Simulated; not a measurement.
**Geometry relaxation of Mo (part 2 of 2)**

Mo (slab, 6 atoms in the cell); DFT LDA, scalar-relativistic, plane waves, PAW, PAW set soft_1, no spin polarisation; cutoff 420 eV, 9×9×1 k-mesh, Gaussian smearing of 0.1 eV. The structure derives from an entry of the Crystallography Open Database. The input holds or restrains some coordinates.

Geometry of the input (Å; fractional positions):
```
4.4001  0.0000  0.0000
-2.2001  3.8106  0.0000
0.0000  0.0000  18.4909
Mo 0.6667  0.3333  0.3786
Mo 0.3333  0.6667  0.4271
Mo 0.0000  0.0000  0.4757
Mo 0.6667  0.3333  0.5243
Mo 0.3333  0.6667  0.5729
Mo 0.0000  0.0000  0.6214
```

**Log, continued**
```
SCF iter   1: F=—  HF=-29049.597358 eV  |F-HF|=—  |Δ(HF+E_count)|=         —  Δρ=4.26e-4  dr2=5.86e-4  ethr=8.62e-6  p=-0.017 e·Å  D=-9.89e-3 V/Å  ΔV_dip=0.18 eV  dr2_dipole=4.41e-5  V_vac-E_F(+/−)=4.20/4.01 eV  ⟨swp⟩=2.0  Hψ=974  notcnv=0
efield: sawtooth ramp at fractional position 0.9800 (handed on by an earlier solve), width 0.0400; the density the first Hamiltonian is built on has a dipole p = -0.017 e·Å; the dipole correction subtracts the counter field D = -9.89e-3 V/Å, which shifts the + side's vacuum level by +0.18 eV against the − side's; the planar-averaged density in the ramp window peaks in size at 4.9e-6 e/Å³
preconditioner: auto → LDOS  [metal: Δε(μ)=0.040 eV  Ē_g=3.714 eV  σ=0.100 eV  W_gap=0.22  n_scr=66 (ndim 8)  ℏωp=12.7 eV  f_vac=0.591  D(μ)=7.78/eV (n_scr^D=54)  β→1.0]
SCF iter   2: F=—  HF=-29049.597307 eV  |F-HF|=—  |Δ(HF+E_count)|=   5.12e-5  Δρ=2.15e-4  dr2=3.01e-4  ethr=6.98e-7  p=-0.017 e·Å  D=-9.74e-3 V/Å  ΔV_dip=0.18 eV  dr2_dipole=2.55e-5  V_vac-E_F(+/−)=4.19/4.01 eV  ⟨swp⟩=2.2  Hψ=1005  notcnv=0
SCF iter   3: F=—  HF=-29049.597282 eV  |F-HF|=—  |Δ(HF+E_count)|=   2.51e-5  Δρ=7.92e-5  dr2=3.82e-5  ethr=3.58e-7  p=-0.017 e·Å  D=-9.64e-3 V/Å  ΔV_dip=0.18 eV  dr2_dipole=2.18e-7  V_vac-E_F(+/−)=4.19/4.01 eV  ⟨swp⟩=2.2  Hψ=881  notcnv=0
SCF iter   4: F=—  HF=-29049.597415 eV  |F-HF|=—  |Δ(HF+E_count)|=   1.34e-4  Δρ=1.31e-5  dr2=1.30e-6  ethr=4.55e-8  p=-0.016 e·Å  D=-9.60e-3 V/Å  ΔV_dip=0.18 eV  dr2_dipole=2.88e-7  V_vac-E_F(+/−)=4.19/4.01 eV  ⟨swp⟩=2.8  Hψ=928  notcnv=0
SCF iter   5: F=—  HF=-29049.597415 eV  |F-HF|=—  |Δ(HF+E_count)|=   1.48e-7  Δρ=4.10e-6  dr2=2.14e-7  ethr=1.55e-9  p=-0.016 e·Å  D=-9.56e-3 V/Å  ΔV_dip=0.18 eV  dr2_dipole=3.69e-8  V_vac-E_F(+/−)=4.19/4.01 eV  ⟨swp⟩=2.6  Hψ=1056  notcnv=0
SCF iter   6: F=-29049.597415 eV  HF=-29049.597415 eV  |F-HF|=1.52e-8  |Δ(HF+E_count)|=   4.30e-9  Δρ=1.80e-6  dr2=2.95e-8  ethr=1.19e-10  p=-0.016 e·Å  D=-9.53e-3 V/Å  ΔV_dip=0.18 eV  dr2_dipole=4.85e-10  V_vac-E_F(+/−)=4.19/4.01 eV  ⟨swp⟩=10.2  Hψ=2683  notcnv=0
SCF 6 converged in 6 iterations: F = -29049.597415 eV  dr2 = 2.95e-8
relax step   6: F+E_penalty+E_count = -29049.59741527 eV  Δ(F+E_penalty+E_count) = -3.589e-4 eV  max|allowed force component| = 3.697e-3 eV/Å  Δτ_max = 0.0064 Å  (6 SCF iters, accepted)
```

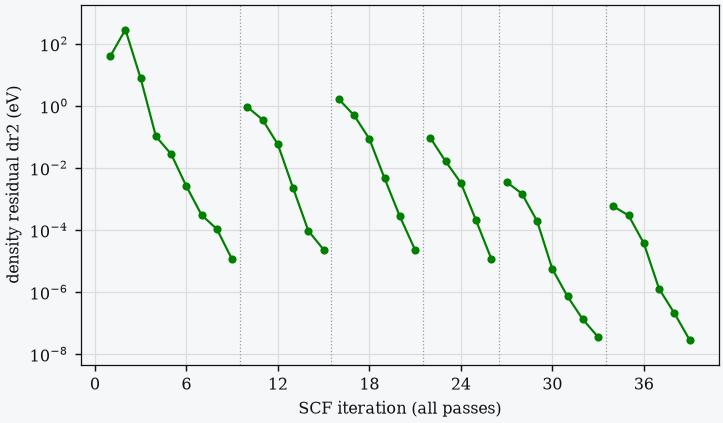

Fig. 1: Convergence of the self-consistent field: density residual dr2 against the SCF iteration. The dotted lines part the SCF passes of the relaxation: geometry steps, rejected trials and re-solves on a re-selected basis. The 6 passes take 5 to 9 iterations each, 39 in all.

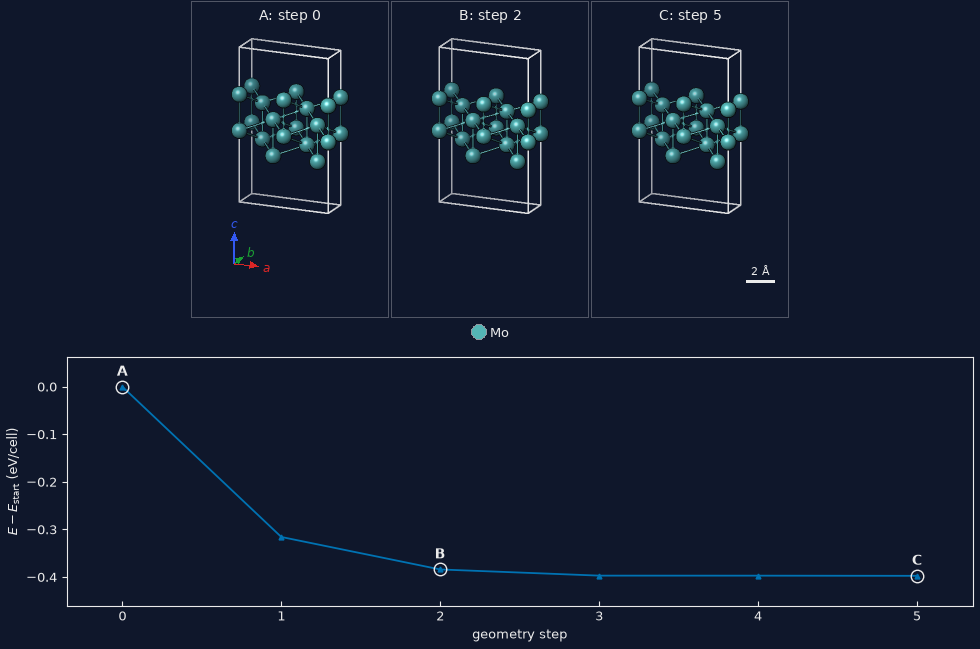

Fig. 2: Frames of the restrained relaxation (ball-and-stick view of the 2 × 1 repeat of the cell, with the vacuum cut short, seen slightly off an axis) above the curves, on which the letters mark them (the first geometry is step 0 here and step 1 in the log).

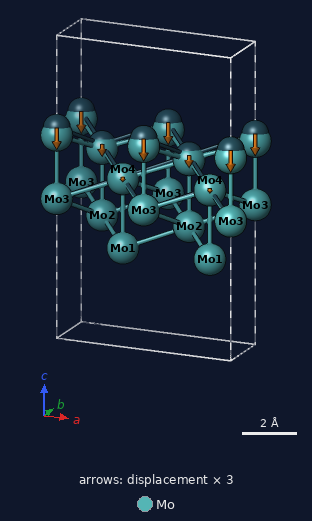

Fig. 3: Start (faint) and end (solid) with the displacements as orange arrows, magnified 3 times (ball-and-stick view of the 2 × 1 repeat of the cell, with the vacuum cut short, seen slightly off an axis). After 5 geometry steps the energy has fallen by 0.397 eV per cell of the calculation. The largest force component left free by the constraints goes from 2.1 to 0.0037 eV/Å. The largest move is that of Mo6, 0.29 Å. The cell doesn't change. Distances before and after: Mo3–Mo6 2.695 → 2.404 Å, Mo2–Mo5 2.695 → 2.528 Å, Mo1–Mo4 2.695 → 2.624 Å, Mo4–Mo5 2.695 → 2.664 Å. Among the angles that change: Mo3–Mo6–Mo5 70.5° → 73.0°, Mo5–Mo6–Mo5 109.5° → 111.9°. (Atoms are counted from 1 in the order of the input.)

```
SCF converged after 6 iterations
Free energy (F): -29049.597415 eV
Harris-Foulkes:  -29049.597415 eV  (|F-HF|=1.52e-8)
Internal energy: -29049.558469 eV  (E = F + TS)
E sigma→0 (E₀):  -29049.577942 eV
Entropy (-TS):   -0.038947 eV (-6.491 meV/atom)
Fermi energy:    3.476949 eV
Dipole field:    D = -0.009502 V/Å  (p = -0.016280 e·Å, saw-weighted, corrected)
Work function:   Φ+ = 4.1885 eV   Φ− = 4.0128 eV
Levels:          The Fermi level and band energies are counted from a zero that moves with the ramp; work functions are not
--- Per-component energies (eV) ---
  E_band       = -1782.680195
  E_kinetic    = 2536.216132
  E_local      = -66097.541236  (includes V_loc(G=0)·N_el)
  E_nonlocal   = 930.124182
  E_hartree    = 31570.632392
  E_xc         = -1045.022272
  E_vxc        = -1307.978977  (∫ρ·V_xc dr)
  E_paw        = -18602.756685  (= ΣΔE_a)
  E_vpaw       = -984.675515  (= ΣTr[D̂ρ^β])
  E_aug_tail   = 0.000281  (compensation charges beyond the density's cutoff)
  E_efield     = 0.000077  (sawtooth field / dipole correction)
  E_vefield    = -0.070070  (∫n·V_field dr)
  E_ewald      = 21655.951767
  E_core_change = 2.836893  (= ΣΔE_core)
  E_smearing   = -0.038947  (= −TS)
  E_closure    = -0.000000  (closes the sum)
  Σ components = -29049.597415   (vs F -29049.597415, Δ=0.00e0)
--- Forces (eV/Å), atoms counted from 1 ---
  atom   1  Mo     0.00000000    -0.00000000     1.72626169
  atom   2  Mo     0.00000000     0.00000000    -0.22172007
  atom   3  Mo    -0.00000000     0.00000000    -1.50079215
  atom   4  Mo     0.00000000    -0.00000000    -0.00369680
  atom   5  Mo     0.00000000    -0.00000000    -0.00062609
  atom   6  Mo     0.00000000     0.00000000     0.00079536
  max |Σ_I F_I| component: 2.22e-4 eV/Å
--- Band table (eV; the first three rows and the last of 12) ---
  k-point 0: bands = ["-57.5525", "-57.2830", "-57.2271", "-57.1972", "-57.0486", "-56.9645", "-32.1208", "-31.9779", "-31.9779", "-31.9146", "-31.8717", "-31.8717", "-31.6970", "-31.5796", "-31.5796", "-31.2130", "-31.2130", "-31.0757", "-30.9916", "-30.8743", "-30.8743", "-30.7656", "-30.7656", "-30.7619", "-2.6932", "-1.5129", "-1.5129", "-0.2906", "0.3916", "0.3916", "0.7291", "0.7291", "0.7552", "0.8947", "1.4242", "1.4242", "1.6773", "2.1862", "2.1862", "2.2029", "2.2029", "2.4873", "3.3743", "4.6863", "4.6863", "4.7966", "4.7966", "5.0627", "5.2726", "5.2726", "5.6704"]
  k-point 1: bands = ["-57.5408", "-57.2798", "-57.2316", "-57.1987", "-57.0518", "-56.9708", "-32.1446", "-32.0761", "-32.0427", "-31.9297", "-31.7900", "-31.7667", "-31.7105", "-31.5707", "-31.5373", "-31.2031", "-31.1924", "-31.0745", "-30.9985", "-30.8938", "-30.8741", "-30.8003", "-30.7654", "-30.7514", "-2.5277", "-1.4152", "-1.4116", "-0.4021", "0.2169", "0.3084", "0.4672", "0.6458", "0.7974", "0.9863", "1.4457", "1.5407", "1.8506", "2.0676", "2.2431", "2.4518", "2.4665", "2.5556", "3.4614", "4.4938", "4.5237", "4.8027", "4.8365", "5.1081", "5.2143", "5.3073", "5.6316"]
  k-point 2: bands = ["-57.5077", "-57.2761", "-57.2442", "-57.1996", "-57.0601", "-56.9879", "-32.2145", "-32.1972", "-32.0653", "-31.9455", "-31.7636", "-31.7415", "-31.6039", "-31.5140", "-31.4319", "-31.1884", "-31.1801", "-31.0968", "-30.9854", "-30.9601", "-30.8749", "-30.8430", "-30.7647", "-30.7402", "-2.0806", "-1.1910", "-1.1160", "-0.6193", "-0.1525", "0.2069", "0.2694", "0.6041", "0.8764", "1.0066", "1.4301", "1.5804", "1.7962", "2.0647", "2.3835", "2.8073", "2.8127", "3.1903", "3.6419", "4.1193", "4.2644", "4.7787", "4.9128", "5.0124", "5.0477", "5.1711", "5.5317"]
  k-point 11: bands = ["-57.3531", "-57.3318", "-57.3035", "-57.1671", "-57.0894", "-57.0354", "-32.3269", "-32.2370", "-32.0792", "-31.9090", "-31.8867", "-31.7631", "-31.5480", "-31.4037", "-31.3091", "-31.1771", "-31.1497", "-31.0708", "-31.0645", "-30.9133", "-30.8918", "-30.8251", "-30.8150", "-30.7131", "-0.9906", "-0.8813", "-0.7831", "-0.5232", "-0.4553", "-0.3298", "0.8860", "0.9428", "0.9486", "1.2261", "1.3831", "1.5404", "2.2199", "2.2445", "2.3811", "2.8075", "2.8900", "3.2872", "3.6691", "4.0326", "4.1933", "4.2347", "4.4825", "4.4876", "4.8157", "4.8863", "5.1950"]
--- Relaxed structure (6 steps of the walk, 6 accepted, 0 SCFs on fresh bases) ---
  F+E_penalty+E_count = -29049.59741527 eV   max|allowed force component| = 3.697e-3 eV/Å
  atoms:
    - { symbol: Mo, position: [0.6666666666666666, 0.3333333333333333, 0.37856515220000003] }
    - { symbol: Mo, position: [0.3333333333333333, 0.6666666666666666, 0.42713909130000005] }
    - { symbol: Mo, position: [0.0, 0.0, 0.4757130304] }
    - { symbol: Mo, position: [0.6666666666666666, 0.3333333333333333, 0.5204636703318791] }
    - { symbol: Mo, position: [0.3333333333333333, 0.6666666666666666, 0.5638343376111834] }
    - { symbol: Mo, position: [-8.457774835673326e-18, 2.0153147292046546e-33, 0.6057353606353191] }
```

**Trajectory as extended XYZ (Å, eV, eV/Å), 6 frames, from step=1 to step=6**
```
6
Lattice="4.4001 0.0000 0.0000 -2.2001 3.8106 0.0000 0.0000 0.0000 18.4909" Properties=species:S:1:pos:R:3:forces:R:3 step=1 energy=-29049.20002
Mo    2.2001    1.2702    7.0000    0.0000   0.0000   2.1399
Mo    0.0000    2.5404    7.8982    0.0000   0.0000   0.4552
Mo    0.0000    0.0000    8.7963    0.0000   0.0000  -0.0933
Mo    2.2001    1.2702    9.6945    0.0000   0.0000   0.0933
Mo    0.0000    2.5404   10.5927    0.0000   0.0000  -0.4552
Mo    0.0000    0.0000   11.4909    0.0000   0.0000  -2.1399
6
Lattice="4.4001 0.0000 0.0000 -2.2001 3.8106 0.0000 0.0000 0.0000 18.4909" Properties=species:S:1:pos:R:3:forces:R:3 step=2 energy=-29049.51573
Mo    2.2001    1.2702    7.0000    0.0000   0.0000   1.8733
Mo    0.0000    2.5404    7.8982    0.0000   0.0000   0.4244
Mo    0.0000    0.0000    8.7963    0.0000   0.0000  -0.7529
Mo    2.2001    1.2702    9.6925    0.0000   0.0000  -0.1316
Mo    0.0000    2.5404   10.5357    0.0000   0.0000  -0.7983
Mo    0.0000    0.0000   11.2947    0.0000   0.0000  -0.6152
6
Lattice="4.4001 0.0000 0.0000 -2.2001 3.8106 0.0000 0.0000 0.0000 18.4909" Properties=species:S:1:pos:R:3:forces:R:3 step=3 energy=-29049.58402
Mo    2.2001    1.2702    7.0000    0.0000   0.0000   1.7444
Mo    0.0000    2.5404    7.8982    0.0000   0.0000  -0.5119
Mo    0.0000    0.0000    8.7963    0.0000   0.0000  -1.7552
Mo    2.2001    1.2702    9.6299    0.0000   0.0000  -0.1230
Mo    0.0000    2.5404   10.3807    0.0000   0.0000   0.5353
Mo    0.0000    0.0000   11.1789    0.0000   0.0000   0.1096
6
Lattice="4.4001 0.0000 0.0000 -2.2001 3.8106 0.0000 0.0000 0.0000 18.4909" Properties=species:S:1:pos:R:3:forces:R:3 step=4 energy=-29049.59699
Mo    2.2001    1.2702    7.0000    0.0000   0.0000   1.7345
Mo    0.0000    2.5404    7.8982    0.0000   0.0000  -0.2001
Mo    0.0000    0.0000    8.7963    0.0000   0.0000  -1.4314
Mo    2.2001    1.2702    9.6239    0.0000   0.0000   0.0095
Mo    0.0000    2.5404   10.4301    0.0000   0.0000  -0.0179
Mo    0.0000    0.0000   11.2086    0.0000   0.0000  -0.0928
6
Lattice="4.4001 0.0000 0.0000 -2.2001 3.8106 0.0000 0.0000 0.0000 18.4909" Properties=species:S:1:pos:R:3:forces:R:3 step=5 energy=-29049.59706
Mo    2.2001    1.2702    7.0000    0.0000   0.0000   1.7211
Mo    0.0000    2.5404    7.8982    0.0000   0.0000  -0.2102
Mo    0.0000    0.0000    8.7963    0.0000   0.0000  -1.5530
Mo    2.2001    1.2702    9.6256    0.0000   0.0000  -0.0176
Mo    0.0000    2.5404   10.4267    0.0000   0.0000  -0.0396
Mo    0.0000    0.0000   11.1941    0.0000   0.0000   0.0995
6
Lattice="4.4001 0.0000 0.0000 -2.2001 3.8106 0.0000 0.0000 0.0000 18.4909" Properties=species:S:1:pos:R:3:forces:R:3 step=6 energy=-29049.59742
Mo    2.2001    1.2702    7.0000    0.0000   0.0000   1.7263
Mo    0.0000    2.5404    7.8982    0.0000   0.0000  -0.2217
Mo    0.0000    0.0000    8.7963    0.0000   0.0000  -1.5008
Mo    2.2001    1.2702    9.6238    0.0000   0.0000  -0.0037
Mo    0.0000    2.5404   10.4258    0.0000   0.0000  -0.0006
Mo    0.0000    0.0000   11.2006    0.0000   0.0000   0.0008
```

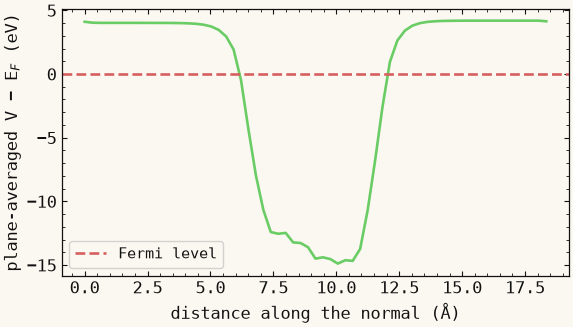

Fig. 4: Plane average of the electrostatic potential energy of an electron across the cell, from the Fermi level. The vacuum level lies 4.19 eV above the Fermi level on the upper side and 4.01 eV on the lower.

**Results in brief**

```csv
quantity,value
outcome,converged under the restraints of the input
electrons treated,84
free energy,−29049.5974 eV
"work function, top face",4.19 eV
"work function, bottom face",4.01 eV
Fermi energy,3.477 eV
gap on the k-point mesh,none (metallic)
final volume,310.04 Å³
work function (upper face),4.19 eV
"largest force (length of the vector) at the end, held atoms and coordinates included",1.726 eV/Å
hardware,"2 threads of Intel Xeon (Sapphire Rapids), 192 GiB of memory available, shared host"
wall time,45 s (CPU time 87 s)
peak memory,0.62 GiB
```

**Remarks**

The program warns: the PAW datasets were made with another functional.
